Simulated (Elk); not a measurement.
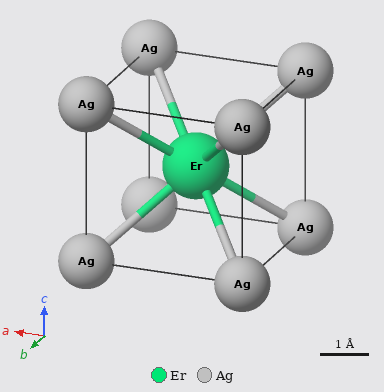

Shown here is a ball-and-stick view of the crystal, taken from a general direction. The wireframe shows the conventional unit cell.

Sticks join Ag–Er up to 3.47 Å (cut-off distances).

**Count the atoms and give the formula.**

ErAg. The cell holds 1 Er, 1 Ag, counting shared atoms by their share.

**State the lattice type.**

Primitive cubic.

**What is the name of this structure type?**

Caesium chloride (CsCl, B2) type.

**Which atoms are bonded to Er?**

Each Er has eight Ag in a cubic arrangement at about 3.1 Å.

**Does the bonding give isolated units, chains, sheets or a framework?**

The bonds build a three-dimensional framework.

The model was built from a structure as deposited in the Crystallography Open Database. Earlier steps of the study may have refined or changed the cell and positions. An electronic-structure calculation with Elk was run on it.

Cost: the Elk run behind this (2 atoms in its input) took 2.4 min of wall time on one thread (processor not recorded).
